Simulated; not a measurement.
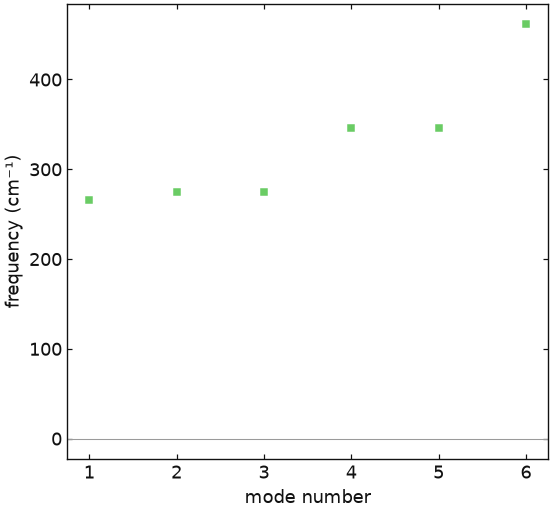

The picture above shows the zone-centre optical phonon frequencies (the three acoustic modes are left out).

How it was computed, with an electronic-structure code: harmonic phonon frequencies at the zone centre with atoms at rest in the given cell, without the long-range term of polar modes, the three translations left out, imaginary frequencies are negative; plane waves with PAW datasets, Γ-centred k mesh. Level: LDA, no spin polarisation.

For which of these solids was it computed?
A. BN, R3m (No. 160), 8.6 Å³/atom
B. AlCu₃, Pm-3m (No. 221), 11.6 Å³/atom
C. Al₂Ru, I4/mmm (No. 139), 13.1 Å³/atom

Answer. C, Al₂Ru: modes from 265.8 to 461.4 cm⁻¹. The others give: BN, modes from 758.0 to 1386.8 cm⁻¹; AlCu₃, modes from 168.4 to 311.4 cm⁻¹.

For Al₂Ru, limits of the calculation: metal sensitive to the k mesh.

For AlCu₃, limits of the calculation: metal sensitive to the k mesh.

For BN, limits of the calculation: symmetry narrowed by fft grid.

Time and hardware: 3 timed runs behind this (LDA phonon) took 84 s to 2.5 min of wall time each, on one thread of various AMD EPYC and Intel Xeon processors. The hosts were shared, and the program was a development build.
